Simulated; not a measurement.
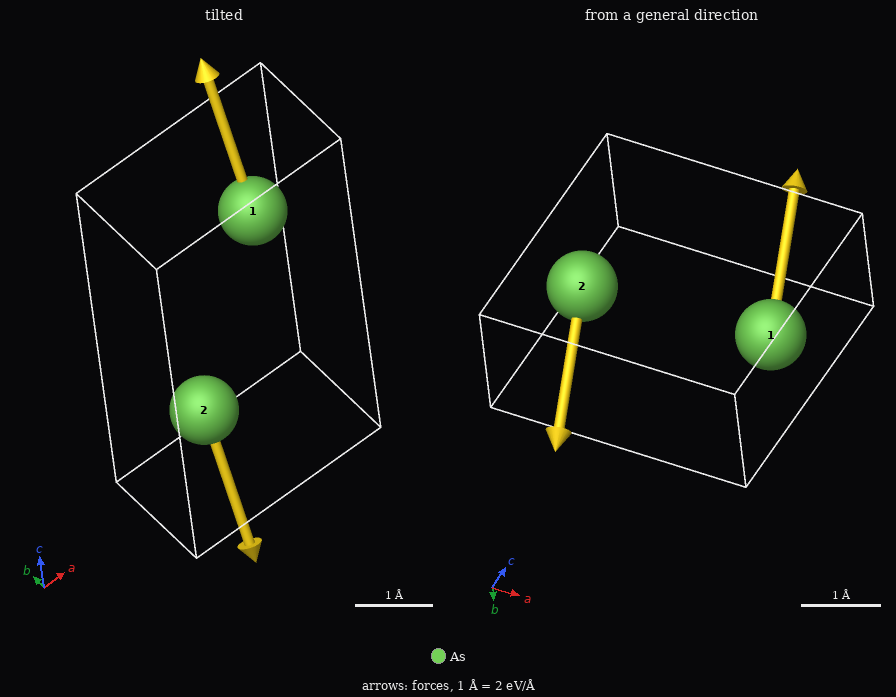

Drawn in the spheres-only manner and seen slightly off an axis and from a general direction. The box is the cell (the run's own, in a reduced setting); atoms on or close to its faces, edges and corners are drawn wherever they repeat. The arrows are the computed forces on the atoms.

System: As. All computed values are from the program, DFT PBE, scalar-relativistic, plane waves, PAW. Settings: plane waves up to 420 eV, k-points about 0.14 Å⁻¹ apart, Gaussian smearing of 0.1 eV, no spin polarisation.

**Is this an equilibrium geometry?**

No. The atoms still feel forces of up to about 3.6 eV/Å, far above a usual threshold of 0.01 to 0.03 eV/Å.

**Name the atom under the greatest force.**

As1 and As2, about 3.6 eV/Å.

The initial geometry was a measured structure from the Crystallography Open Database. The cell was then strained or its atoms displaced on purpose. It was the input of a calculation with the program.

Run time: the PBE single point behind this (2 atoms in its input) needed 4.6 s on one thread (processor not recorded). The program was a development build.
